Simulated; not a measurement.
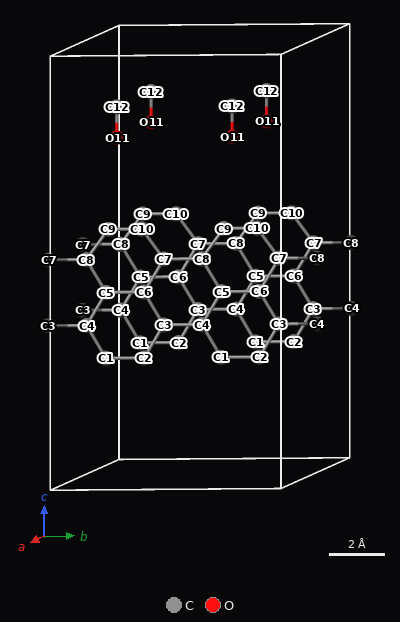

Fig. 1: The structure (ball-and-stick view of the 2 × 2 repeat of the cell, with the vacuum cut short, seen slightly off an axis; neighbours outside the cell are drawn fainter; atoms are numbered from 1 in the order of the input). Near neighbours in the crystal (not all of them lie inside the picture): C has 2 C at 1.24 to 1.42 Å; C has 3 C at 1.39 to 1.44 Å; O has 1 C at 1.15 Å; C has 1 O at 1.15 Å.

Run report: C₁₁O, single-point calculation

System: C₁₁O (slab, 12 atoms in the cell).
Method: DFT PBE+D3(BJ), scalar-relativistic, plane waves, PAW, PAW set soft_1, no spin polarisation.

The structure derives from an entry of the Crystallography Open Database. Figures and captions count atoms from 1; the log counts them from 0 in places.

What the program printed:
```
Engine: dft, aarch64-unknown-linux-gnu
Pseudopotentials: kind: paw
Pseudopotential: C, paw, valence charge 4, recommended cutoff 420 eV (normal), [file]
Pseudopotential: O, paw, valence charge 6, recommended cutoff 420 eV (normal), [file]
Functional definition: PBE
  parameter kappa = 0.804
  parameter beta = 0.06672455060314922
  exchange = pbe_x(kappa = kappa, mu = beta*pi^2/3)
  correlation = pbe_c(beta = beta)
Crystal: 12 atoms, lattice volume = 338.096 Å³
Basis set: ecut = 420 eV, 6591 PW (Γ), exchange–correlation on 50×60×320 points (8 copies of the dense FFT grid, shifted against one another)
Bands: 37, of which v1, the nominal top of the filled ones, is band 25 counted from 1 (24 counted from 0)
Symmetry: 1 space group operations
Space group: P1 (ITA 1), of the structure as read, at distance tolerance 7.0e-5 Å
k-points: 29 of 56 (time reversal used)
Non-local potential: C, projectors of the file, l = 0: 2, l = 1: 2, l = 2: 1
Non-local potential: O, projectors of the file, l = 0: 2, l = 1: 2, l = 2: 1
PAW form: soft (Blöchl's): semilocal exchange-correlation on the pseudo side does not see the compensation charge
PAW one-centre angular grid: C, 110 points (default); XC on 64 Gauss nodes
PAW one-centre angular grid: O, 110 points (default); XC on 64 Gauss nodes
Initial wavefunctions: pseudopotential atomic-orbital guess
Functional: x = pbe(κ = 0.804, μ = 0.2195149727645171), c = pbe(β = 0.06672455060314922)
SCF iter   1: F=—  HF=-3324.171156 eV  |F-HF|=—  |Δ(HF+E_count)|=         —  Δρ=7.46e-2  dr2=1.73e1  ethr=3.10e-3  p=-0.000 e·Å  D=-7.54e-7 V/Å  ΔV_dip=0.00 eV  dr2_dipole=4.78e-3  V_vac-E_F(+/−)=8.32/8.32 eV  ⟨swp⟩=6.8  Hψ=5288  notcnv=0  defer=25
efield: sawtooth ramp at fractional position 0.8464 (placed from the atoms, in the widest stretch of the axis that holds none; the zero of the levels goes with the place), width 0.0400; the density the first Hamiltonian is built on has a dipole p = -0.000 e·Å; the dipole correction subtracts the counter field D = -7.54e-7 V/Å, which shifts the + side's vacuum level by +0.00 eV against the − side's; the planar-averaged density in the ramp window peaks in size at 9.4e-7 e/Å³
preconditioner: auto → LDOS  [metal: Δε(μ)=0.023 eV  Ē_g=13.467 eV  σ=0.050 eV  W_gap=0.25  n_scr=48 (ndim 8)  ℏωp=14.0 eV  f_vac=0.527  D(μ)=2.84/eV (n_scr^D=8)  β→1.0]
SCF iter   2: F=—  HF=-3321.387312 eV  |F-HF|=—  |Δ(HF+E_count)|=    2.78e0  Δρ=7.07e-2  dr2=1.78e1  ethr=3.10e-3  p=0.330 e·Å  D=1.77e-1 V/Å  ΔV_dip=-4.17 eV  dr2_dipole=5.59e-1  V_vac-E_F(+/−)=2.81/6.98 eV  ⟨swp⟩=4.5  Hψ=3332  notcnv=0  defer=136
SCF iter   3: F=—  HF=-3321.819340 eV  |F-HF|=—  |Δ(HF+E_count)|=   4.32e-1  Δρ=7.30e-2  dr2=4.53e1  ethr=3.10e-3  p=-0.262 e·Å  D=-1.40e-1 V/Å  ΔV_dip=3.30 eV  dr2_dipole=1.82e1  V_vac-E_F(+/−)=9.80/6.50 eV  ⟨swp⟩=4.4  Hψ=3658  notcnv=0  defer=179  recentre
SCF iter   4: F=—  HF=-3318.003462 eV  |F-HF|=—  |Δ(HF+E_count)|=    3.82e0  Δρ=2.57e-2  dr2=2.04e0  ethr=3.10e-3  p=0.184 e·Å  D=9.84e-2 V/Å  ΔV_dip=-2.32 eV  dr2_dipole=8.09e-2  V_vac-E_F(+/−)=4.60/6.92 eV  ⟨swp⟩=3.4  Hψ=2852  notcnv=0  defer=150
SCF iter   5: F=—  HF=-3317.598096 eV  |F-HF|=—  |Δ(HF+E_count)|=   4.05e-1  Δρ=7.98e-3  dr2=2.70e-1  ethr=3.10e-3  p=0.127 e·Å  D=6.81e-2 V/Å  ΔV_dip=-1.61 eV  dr2_dipole=2.65e-2  V_vac-E_F(+/−)=5.16/6.76 eV  ⟨swp⟩=2.4  Hψ=2233  notcnv=0  defer=151
SCF iter   6: F=—  HF=-3317.552245 eV  |F-HF|=—  |Δ(HF+E_count)|=   4.59e-2  Δρ=2.52e-3  dr2=3.28e-2  ethr=5.41e-4  p=0.099 e·Å  D=5.30e-2 V/Å  ΔV_dip=-1.25 eV  dr2_dipole=8.70e-3  V_vac-E_F(+/−)=5.42/6.67 eV  ⟨swp⟩=2.0  Hψ=1655  notcnv=0  defer=154
SCF iter   7: F=—  HF=-3317.548834 eV  |F-HF|=—  |Δ(HF+E_count)|=   3.41e-3  Δρ=6.63e-4  dr2=7.18e-3  ethr=6.57e-5  p=0.091 e·Å  D=4.84e-2 V/Å  ΔV_dip=-1.14 eV  dr2_dipole=5.17e-3  V_vac-E_F(+/−)=5.47/6.61 eV  ⟨swp⟩=2.0  Hψ=2117  notcnv=0  defer=151
SCF iter   8: F=—  HF=-3317.548230 eV  |F-HF|=—  |Δ(HF+E_count)|=   6.04e-4  Δρ=4.16e-4  dr2=4.89e-3  ethr=1.44e-5  p=0.085 e·Å  D=4.55e-2 V/Å  ΔV_dip=-1.07 eV  dr2_dipole=3.73e-3  V_vac-E_F(+/−)=5.52/6.59 eV  ⟨swp⟩=1.0  Hψ=923  notcnv=0  defer=151
SCF iter   9: F=—  HF=-3317.547722 eV  |F-HF|=—  |Δ(HF+E_count)|=   5.07e-4  Δρ=3.79e-4  dr2=3.63e-3  ethr=9.79e-6  p=0.080 e·Å  D=4.30e-2 V/Å  ΔV_dip=-1.01 eV  dr2_dipole=2.69e-3  V_vac-E_F(+/−)=5.56/6.57 eV  ⟨swp⟩=1.0  Hψ=922  notcnv=0  defer=151
SCF iter  10: F=—  HF=-3317.546788 eV  |F-HF|=—  |Δ(HF+E_count)|=   9.34e-4  Δρ=2.80e-4  dr2=1.40e-3  ethr=7.27e-6  p=0.070 e·Å  D=3.74e-2 V/Å  ΔV_dip=-0.88 eV  dr2_dipole=9.40e-4  V_vac-E_F(+/−)=5.67/6.55 eV  ⟨swp⟩=1.6  Hψ=1003  notcnv=0  defer=151
SCF iter  11: F=—  HF=-3317.546149 eV  |F-HF|=—  |Δ(HF+E_count)|=   6.39e-4  Δρ=9.88e-5  dr2=3.29e-5  ethr=2.81e-6  p=0.051 e·Å  D=2.73e-2 V/Å  ΔV_dip=-0.64 eV  dr2_dipole=6.73e-7  V_vac-E_F(+/−)=5.89/6.54 eV  ⟨swp⟩=2.0  Hψ=1676  notcnv=0  defer=151
SCF iter  12: F=—  HF=-3317.546327 eV  |F-HF|=—  |Δ(HF+E_count)|=   1.78e-4  Δρ=3.12e-5  dr2=4.10e-6  ethr=6.59e-8  p=0.051 e·Å  D=2.71e-2 V/Å  ΔV_dip=-0.64 eV  dr2_dipole=4.68e-7  V_vac-E_F(+/−)=5.90/6.54 eV  ⟨swp⟩=2.0  Hψ=1532  notcnv=0  defer=151
SCF iter  13: F=—  HF=-3317.546328 eV  |F-HF|=—  |Δ(HF+E_count)|=   1.63e-6  Δρ=1.97e-5  dr2=1.41e-6  ethr=8.20e-9  p=0.051 e·Å  D=2.72e-2 V/Å  ΔV_dip=-0.64 eV  dr2_dipole=5.30e-9  V_vac-E_F(+/−)=5.90/6.55 eV  ⟨swp⟩=2.0  Hψ=1643  notcnv=0  defer=151
SCF iter  14: F=-3317.546329 eV  HF=-3317.546329 eV  |F-HF|=3.20e-8  |Δ(HF+E_count)|=   1.90e-7  Δρ=4.61e-6  dr2=9.11e-8  ethr=2.00e-10  p=0.051 e·Å  D=2.72e-2 V/Å  ΔV_dip=-0.64 eV  dr2_dipole=1.43e-9  V_vac-E_F(+/−)=5.90/6.55 eV  ⟨swp⟩=23.7  Hψ=10803  notcnv=0
SCF 1 converged in 14 iterations: F = -3317.546329 eV  dr2 = 9.11e-8
  greatest PAW one-centre occupation: 0.892 electrons in one spin orbital (limit 2), on the O atom at site 10 (counted from 0), in its partial waves of l = 0
```

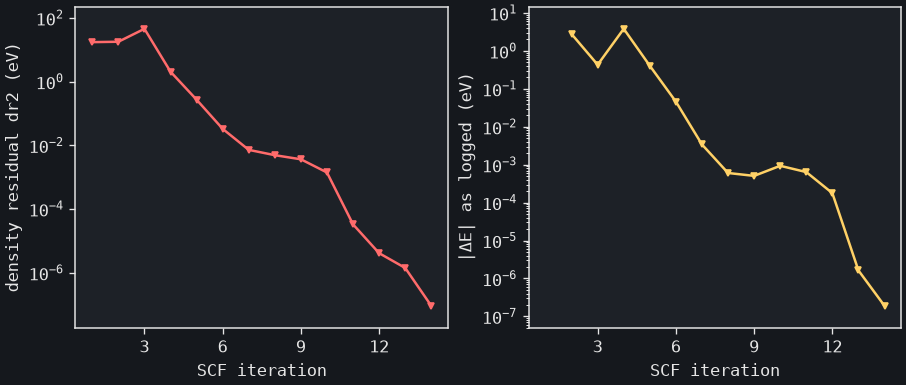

Fig. 2: Convergence of the self-consistent field: density residual dr2 and size of the energy change against the SCF iteration. The residual comes down, with one marked jump up, by a factor of about 2.5, at step 3.

```
WARN: The output density's exchange-correlation potential varies sharply where the density is thin. Do not read a vacuum level from v_tot or v_xc, or from such a field of the output density. On a cell that repeats whose density bears no net charge and no dipole along the vacuum's axis use v_es (v_loc + v_h of the components); under efield.dipole_correction with no amplitude use v_es + v_field, which holds any external_charges[].barrier, or the levels of the report's work_function block, which leave it out; under a non-zero efield.amplitude the vacuum is tilted and has no level; on a cell that repeats and bears such a dipole with no correction it is tilted too, and efield.dipole_correction with no amplitude gives each side of its ramp a level where efield: is served; in a cell that repeats whose density bears a net charge (total_charge, or a fill off its count) it is curved and has none; of a slab under crystal.periodic whose density bears no net charge use v_es, which has a level on each side, short of where the two are joined; of another it falls or rises all the way out and has none; of a slab beside external_charges read slab_vacuum_level instead, which it has where they leave it neutral. The grid or the basis barely resolves most such structure, and the values can differ between equally converged runs; as a rule a tighter scf.convergence.dr2_threshold does not remove it. Where the density itself ripples (under the LDA too) a higher basis.ecutwfc lessens it. The files hold the spikes' plane waves up to the density's cutoff. Files: v_tot_of_output_density and the like, and their columns of v_z.tsv (output.write_potential); v_xc_of_output_density and the like, and their columns of v_comp_z.tsv (output.write_potential_components). Measured: with its Gaussian average of σ = 0.25 Å subtracted twice, the exchange-correlation potential is over 0.1 eV at 159 of the grid points where the equally averaged density (valence and model cores) is under 1e-3 e/Å³, and 0.492 eV at the most among them, at an averaged density of 9.5e-4 e/Å³. The input density's (outcome.potential() and, of a run that writes arrays, v_tot and v_xc) is over 0.1 eV, so measured, at 256 points of its own thin density, 0.495 eV at the most. See output.write_potential in the manual, Limitations
SCF converged after 14 iterations
Free energy (F): -3317.546329 eV
Harris-Foulkes:  -3317.546329 eV  (|F-HF|=3.20e-8)
Internal energy: -3317.543097 eV  (E = F + TS)
E sigma→0 (E₀):  -3317.544713 eV
Entropy (-TS):   -0.003232 eV (-0.269 meV/atom)
Fermi energy:    -2.159447 eV
Dipole field:    D = 0.027244 V/Å  (p = 0.050904 e·Å, saw-weighted, corrected)
Work function:   Φ+ = 5.9039 eV   Φ− = 6.5463 eV
Levels:          The Fermi level and band energies are counted from a zero that moves with the ramp; work functions are not
--- Per-component energies (eV) ---
  E_band       = -525.160858
  E_kinetic    = 1110.704798
  E_local      = -23691.961699  (includes V_loc(G=0)·N_el)
  E_nonlocal   = 315.662239
  E_hartree    = 11288.131118
  E_xc         = -574.998002
  E_vxc        = -709.463097  (∫ρ·V_xc dr)
  E_paw        = -1262.138369  (= ΣΔE_a)
  E_vpaw       = -127.680355  (= ΣTr[D̂ρ^β])
  E_aug_tail   = 0.000938  (compensation charges beyond the density's cutoff)
  E_efield     = 0.000693  (sawtooth field / dipole correction)
  E_vefield    = 1.316595  (∫n·V_field dr)
  E_ewald      = 9498.325194
  E_disp       = -1.270007  (pairwise vdW)
  E_smearing   = -0.003232  (= −TS)
  E_closure    = 0.000000  (closes the sum)
  Σ components = -3317.546329   (vs F -3317.546329, Δ=0.00e0)
--- Forces (eV/Å), atoms counted from 1 ---
  atom   1  C     -2.63323482     6.16212200     1.17513576
  atom   2  C      2.63354467    -6.16187342     1.17491119
  atom   3  C     -0.15852040     0.37758374    -1.17527084
  atom   4  C      0.15784344    -0.37888327    -1.17535501
  atom   5  C      0.00315439    -0.00183050     0.00088886
  atom   6  C     -0.00571757     0.00365603     0.00009505
  atom   7  C      0.00349825    -0.00422361    -0.00228423
  atom   8  C      0.00221130    -0.00002739     0.00403671
  atom   9  C      0.00686092     0.00472796    -0.01823291
  atom  10  C      0.00332438     0.00883774     0.00045095
  atom  11  O     -0.01544854    -0.01195930     1.54796696
  atom  12  C      0.00246996     0.00190663    -1.53216040
  max |Σ_I F_I| component: 1.82e-4 eV/Å
--- Band table (eV; the first three rows and the last of 29) ---
  k-point 0: bands = ["-25.8862", "-20.8749", "-19.0253", "-16.3127", "-15.4583", "-14.8572", "-13.9703", "-13.7276", "-11.0429", "-10.8642", "-10.8276", "-10.6599", "-8.4768", "-8.4341", "-8.2700", "-7.7447", "-7.2734", "-6.9444", "-6.1767", "-5.9815", "-4.1992", "-3.6155", "-3.5349", "-3.4808", "-1.5298", "-1.4678", "-0.8914", "-0.4039", "0.0874", "1.2940", "1.6517", "1.7281", "3.1609", "3.4233", "3.4590", "3.9723", "4.7534"]
  k-point 1: bands = ["-25.8848", "-20.7507", "-18.9089", "-16.6562", "-16.1419", "-15.0105", "-13.6132", "-12.9098", "-11.7546", "-11.0192", "-10.4810", "-9.8533", "-8.7282", "-8.4778", "-8.2741", "-7.6579", "-7.2640", "-6.9006", "-6.1330", "-5.9066", "-4.2814", "-4.2430", "-3.5596", "-3.4843", "-2.5773", "-1.1131", "-0.2879", "-0.1731", "0.3828", "1.1032", "1.6355", "1.6614", "3.3844", "3.6643", "3.6809", "4.1657", "4.9603"]
  k-point 2: bands = ["-25.8818", "-20.3810", "-18.5766", "-17.8266", "-16.2931", "-15.7185", "-12.8608", "-12.5385", "-11.6523", "-11.0022", "-9.7041", "-9.4577", "-8.8694", "-8.5682", "-8.2832", "-7.4883", "-7.3882", "-6.9526", "-6.0360", "-5.6849", "-5.2774", "-4.3979", "-3.9056", "-3.4235", "-3.2048", "-1.6754", "-0.8227", "0.7353", "1.0059", "1.4142", "1.6125", "2.0518", "3.9601", "4.2636", "4.4035", "4.4301", "4.7428"]
  k-point 28: bands = ["-25.8564", "-19.6220", "-18.8204", "-17.8336", "-17.0230", "-15.4472", "-13.2915", "-12.1560", "-10.9300", "-10.2834", "-9.9822", "-8.9261", "-8.7449", "-8.5339", "-8.4784", "-8.1018", "-8.0069", "-7.2561", "-6.8316", "-6.2361", "-5.6906", "-5.2302", "-4.2848", "-4.1797", "-3.0138", "-2.0828", "-1.1323", "0.4181", "0.5929", "1.1323", "1.6028", "3.2066", "4.0171", "5.6002", "5.7544", "6.1276", "6.5825"]
```

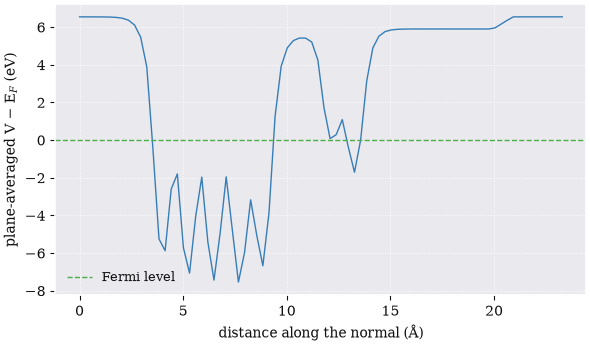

Fig. 3: Plane average of the electrostatic potential energy of an electron across the cell, from the Fermi level. The vacuum level lies 5.90 eV above the Fermi level on the upper side and 6.55 eV on the lower.

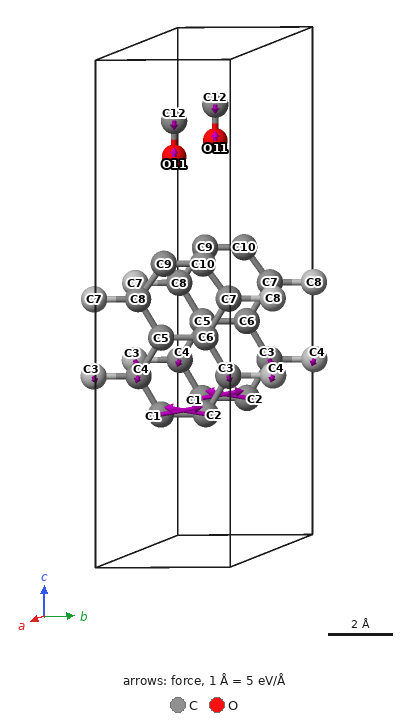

Fig. 4: Forces on the atoms as pink arrows (ball-and-stick view of the 2 × 1 repeat of the cell, with the vacuum cut short, seen slightly off an axis; neighbours outside the cell are drawn fainter; atoms are numbered from 1 in the order of the input); the smallest are left out. The largest act on C1, C2 (6.80 eV/Å). The geometry is not a stationary point of this energy.

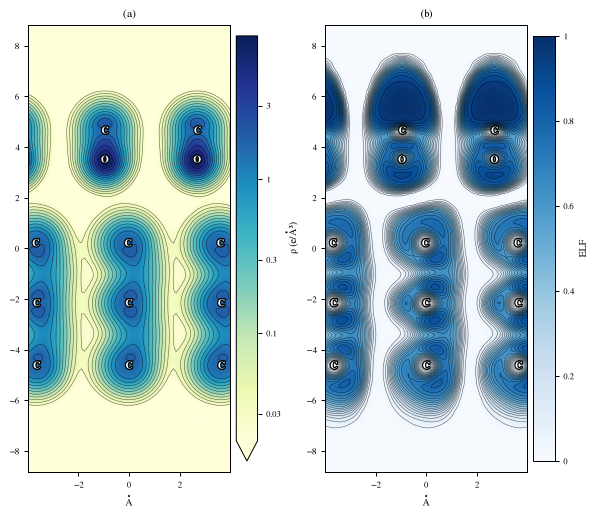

Fig. 5: (a) valence charge density (pseudo); (b) electron localisation function on the (010) plane of the calculation cell, a cut from vacuum to vacuum. The section cuts through C and O sites. C–O (1.15 Å): ρ is about 4 e/Å³ halfway; the ELF peaks at about 0.85 between the atoms (inside overlapping PAW spheres, so only a guide); a double or triple bond. The density dies away to nearly zero in the vacuum. In a PAW calculation such maps are meaningful between the atoms, not at the nuclei.

This output came from the following input.

Input:
```yaml
crystal:
  lattice:
    - [3.6473242347, 0.0, 0.0]
    - [-1.6658829406, 3.931015097, 0.0]
    - [0.0, 0.0, 23.5809581735]
  atoms:
    - { symbol: C, position: [0.500179934, 0.3333933113, 0.1696283913] }
    - { symbol: C, position: [0.499820066, 0.6666066887, 0.1696283913] }
    - { symbol: C, position: [0.500179934, 0.8333933113, 0.2218942371] }
    - { symbol: C, position: [0.499820066, 0.1666066887, 0.2218942371] }
    - { symbol: C, position: [0.5000212339, 0.3353169667, 0.2741412245] }
    - { symbol: C, position: [0.4999787661, 0.6646830333, 0.2741412245] }
    - { symbol: C, position: [0.5001286265, 0.8366480408, 0.3266192407] }
    - { symbol: C, position: [0.4998713735, 0.1633519592, 0.3266192407] }
    - { symbol: C, position: [0.4997623712, 0.3544335279, 0.3744953071] }
    - { symbol: C, position: [0.5002376288, 0.6455664721, 0.3744953071] }
    - { symbol: O, position: [1.2497623712, 0.3544335279, 0.5144387299] }
    - { symbol: C, position: [1.2497623712, 0.3544335279, 0.5632068924] }
basis:
  ecutwfc: 420
kpoints:
  mp_grid: { grid: [8, 7, 1] }
hamiltonian:
  xc: pbe
  pseudopotentials: { kind: paw, paw: { folder: soft_1 } }
  dispersion: d3bj
scf:
  occupations: { method: gaussian, width: 0.05 }
output:
  forces: true
  eigenvalues: true
  write_density: true
  write_potential: true
  elf: true
  volumetric_format: npy
efield:
  axis: 3
  dipole_correction: true
  ramp_width: 0.04
```

Launched with:
```bash
dft run input.yaml --threads 1 --pin off --max-ram 3072MiB --backend cpu --events-out ev --progress --plain --runs-dir out
```

Key numbers:

| quantity | value |
| --- | --- |
| outcome | converged |
| electrons treated | 50 |
| free energy | −3317.5463 eV |
| work function, top face | 5.90 eV |
| work function, bottom face | 6.55 eV |
| Fermi energy | −2.159 eV |
| gap on the k-point mesh | none (metallic) |
| work function (upper face) | 5.90 eV |
| largest force (length of the vector) | 6.803 eV/Å |
| hardware | 1 thread of Arm Neoverse V1, 24 GiB of memory available, shared host |
| wall time | 62 s |
| peak memory | 0.57 GiB |

Notes:

Warnings of the run: the exchange-correlation potential is rough where the density is thin.
